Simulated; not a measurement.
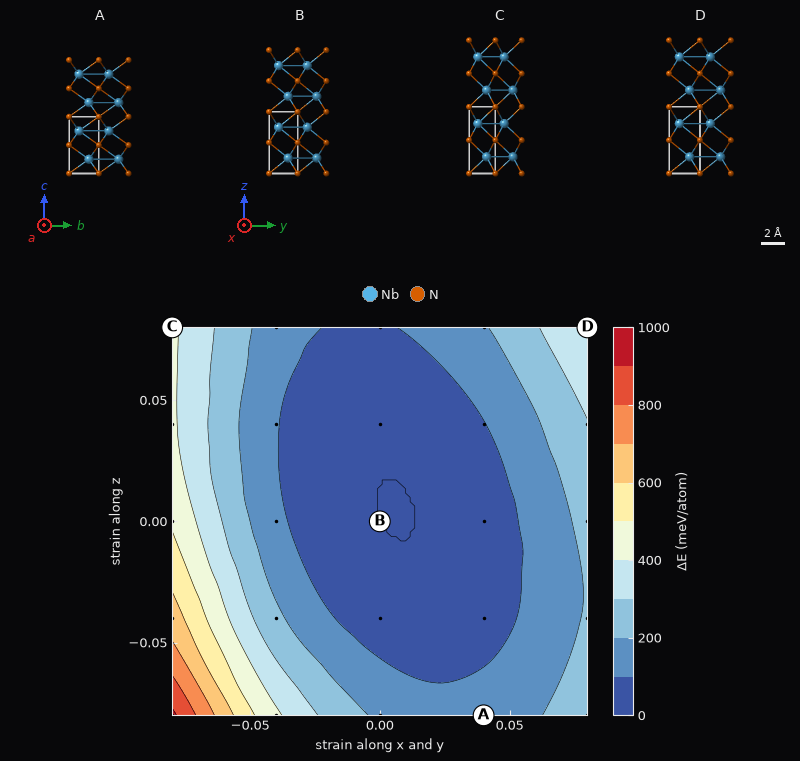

A scan of solid NbN (P6_3/mmc): the cell is strained equally along x and y and separately along z, with the atoms kept at their fractional coordinates. x, y and z are the Cartesian axes of the input. The map is interpolated between the computed points (dots). The lettered frames are marked on it. A ball-and-stick model of the cell of the calculation, repeated 2 × 2 × 2 with one cell outlined, seen along the a axis.

Theory: DFT PBE, scalar-relativistic, plane waves, PAW. Set-up: plane-wave cutoff 420 eV; k-point mesh 18 × 18 × 10; occupations gaussian; smearing width 0.15 eV; no spin polarisation. Energies (free energies at the smearing named) are counted from the cell as listed in its source, which wasn't relaxed.

Where is the lowest point of the map, and what else does it tell?

Answer. In pairs of (strain along x and y; strain along z): the lowest computed point lies at (0.000, 0.000) (0 meV/atom), the highest at (−0.080, −0.080) (921 meV/atom). The valley is tilted: raising the in-plane strain is made harder by raising the strain along z (cross term 0.34 of the geometric mean of the two curvatures). Over the ranges scanned the energy rises more along the first axis, the in-plane strain. The pressure runs from −42.0 GPa at (0.080, 0.080) to 148.8 GPa at (−0.080, −0.080). The frames lie at A (0.040, −0.080): 145 meV/atom, B (0.000, 0.000): 0 meV/atom, C (−0.080, 0.080): 416 meV/atom, D (0.080, 0.080): 406 meV/atom.

The computed points:

Rows: strain along x and y; columns: strain along z; values in meV/atom.

```tsv
	−0.080	−0.040	0.000	0.040	0.080
−0.080	921	650	488	415	416
−0.040	419	225	126	106	151
0.000	184	51	0	18	94
0.040	145	63	51	97	193
0.080	251	209	228	296	406
```

Cost: 25 of the runs behind this (PBE single point; inputs of 4 atoms) took 2.2 to 4 s of wall time each (median 2.6 s), on one thread (processor not recorded). The program was a development build.
